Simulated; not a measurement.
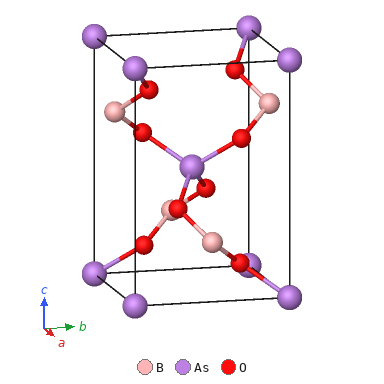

System: BAsO₄, space group I-4 (No. 82). The picture shows the conventional cell.

Starting cell:
```cif
data_structure
_symmetry_space_group_name_H-M 'P 1'
_symmetry_Int_Tables_number 1
_cell_length_a 4.6058
_cell_length_b 4.6058
_cell_length_c 4.6058
_cell_angle_alpha 122.388
_cell_angle_beta 122.388
_cell_angle_gamma 85.912
_cell_volume 66.41
loop_
_atom_site_label
_atom_site_type_symbol
_atom_site_fract_x
_atom_site_fract_y
_atom_site_fract_z
_atom_site_occupancy
B1 B 0.75000 0.25000 0.50000 1
As1 As 0.00000 0.00000 0.00000 1
O1 O 0.41000 0.29600 0.44040 1
O2 O 0.70400 0.14450 0.11410 1
O3 O 0.85550 0.96960 0.55960 1
O4 O 0.03040 0.59000 0.88590 1
```

One of the inputs:
```
crystal:
  lattice:
    - [-2.0922400862, 2.0922400862, 3.2712600974]
    - [2.0922400862, -2.0922400862, 3.2712600974]
    - [2.0922400862, 2.0922400862, -3.2712600974]
  atoms:
    - { symbol: B, position: [0.75, 0.25, 0.5] }
    - { symbol: As, position: [0.0, 0.0, 0.0] }
    - { symbol: O, position: [0.4120681888, 0.3117568634, 0.4581100816] }
    - { symbol: O, position: [0.6882431366, 0.1463532182, 0.1003113254] }
    - { symbol: O, position: [0.8536467818, 0.9539581072, 0.5418899184] }
    - { symbol: O, position: [0.0460418928, 0.5879318112, 0.8996886746] }
basis:
  ecutwfc: 420
kpoints:
  mp_grid: { grid: [8, 8, 8] }
hamiltonian:
  xc: lda
scf:
  occupations: { method: gaussian, width: 0.02 }
output:
  forces: true
  stress: true
  eigenvalues: true
relax:
  adjacent_minimum: "off"
  f_tol: 0.008
  max_steps: 50
  cell: { stress_tol: 0.08, p_target: 12.0 }
```

Run as:
```bash
dft run input.yaml --threads 1 --pin off --max-ram 2560MiB --backend cpu --events-out ev --progress --plain --runs-dir out
```

How it was computed, with an electronic-structure code: volume, enthalpy and cell of a crystal along a series of hydrostatic pressures at zero temperature, keeping its symmetry; changes are against the given cell; the k mesh follows the cell and the gap; plane waves with PAW datasets, Γ-centred k mesh. Level: LDA, no spin polarisation.

| setting | value |
| --- | --- |
| wave cutoff | 420 eV |
| occupations | Gaussian |
| k mesh at zero pressure | 8×8×8 |
| smearing width at zero pressure | 0.02 eV |

What does the calculation give for the volume change against applied pressure? The applied pressure takes the values −1, 0, 1, 4, 12, 25, 50, 90 GPa.

The volume change falls from 1.97 % at applied pressure −1 GPa to −39.71 % at 90 GPa.

```tsv
applied pressure (GPa)	volume change (%)
-1	1.97
0	0.00
1	-1.81
4	-6.57
12	-15.97
25	-25.08
50	-33.02
90	-39.71
```

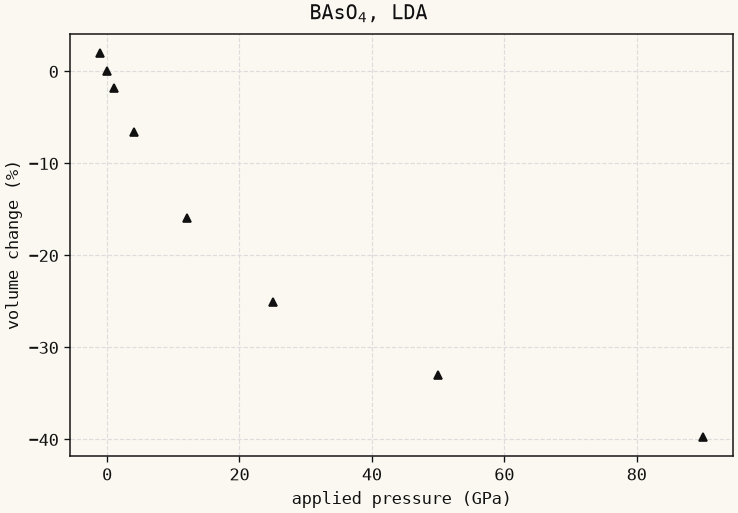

Note: far from the equilibrium volume.

Time and hardware: 8 timed runs behind this (inputs of 6 atoms) took 87 s to 3.1 min of wall time each (median 2 min), on one thread of Arm Neoverse V1 or Arm Neoverse V2. Of these: LDA cell relaxation, 1.9 min. The hosts were shared with other jobs. The program was a development build.
